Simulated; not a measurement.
Start from this file.

```
CELL_PARAMETERS angstrom
4.01620 0.00000 0.00000
-2.00810 3.47813 0.00000
0.00000 0.00000 19.67099
ATOMIC_POSITIONS crystal
Al 0.00000 0.00000 0.00027
Ga 0.33333 0.66667 0.16650
As 0.66667 0.33333 0.20869
As 0.33333 0.66667 0.04121
Al 0.66667 0.33333 0.33360
Ga 0.00000 0.00000 0.49983
As 0.33333 0.66667 0.54203
As 0.00000 0.00000 0.37454
Al 0.33333 0.66667 0.66693
Ga 0.66667 0.33333 0.83317
As 0.00000 0.00000 0.87536
As 0.66667 0.33333 0.70787
```

Interpret the file: composition, symmetry and coordination.

Answer. The formula is AlGaAs₂. It belongs to space group R3m (No. 160) and has a rhombohedral (trigonal R) lattice. With Z = 3, the cell contains 3 Al, 3 Ga, 6 As. The polyhedra are AlAs4 tetrahedra and GaAs4 tetrahedra; they share corners. Al sits among four As in a tetrahedral arrangement at 2.45 Å. About every Ga there are four As in a tetrahedral arrangement at 2.46 Å. As takes two kinds of site: 3a with three Ga and one Al in a tetrahedral arrangement (2.46 Å to Ga, 2.46 Å to Al); 3a with three Al and one Ga in a tetrahedral arrangement (2.45 Å to Al, 2.46 Å to Ga). The bonds build a three-dimensional framework.

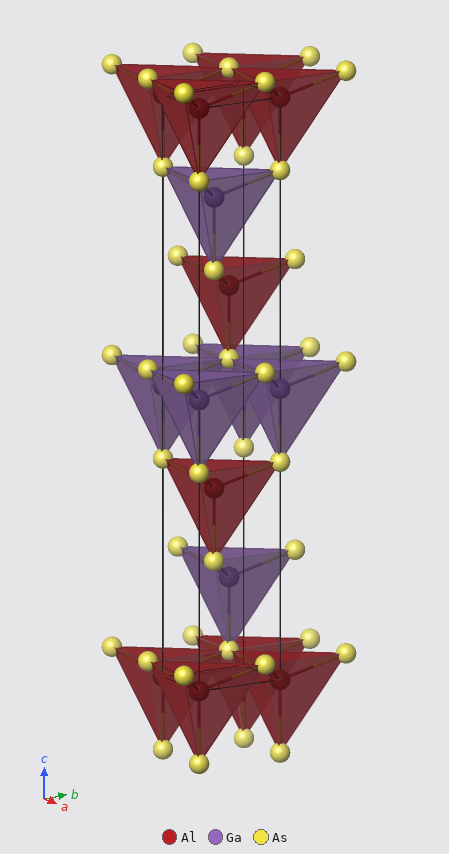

Figure: polyhedral view slightly off an axis. Atoms at the boundary of the conventional unit cell (the box) are drawn once for each face, edge or corner they touch. Some atoms of the next cells are drawn as well.

The model was built from a structure listed in the Materials Project. The cell was then strained or its atoms displaced on purpose. It was relaxed at fixed volume with DFT PBE, scalar-relativistic, plane waves, PAW.

Run time: the PBE fixed-volume relaxation behind this (4 atoms in its input) needed 93 s on one thread of Intel Xeon Platinum 8259CL (Skylake/Cascade Lake), with a peak memory of 0.7 GiB. Launch command: `dft run input.yaml --threads 1 --pin off --max-ram 2560MiB --backend cpu --events-out ev --progress --plain --runs-dir out`. The host was shared, and the program was a development build.
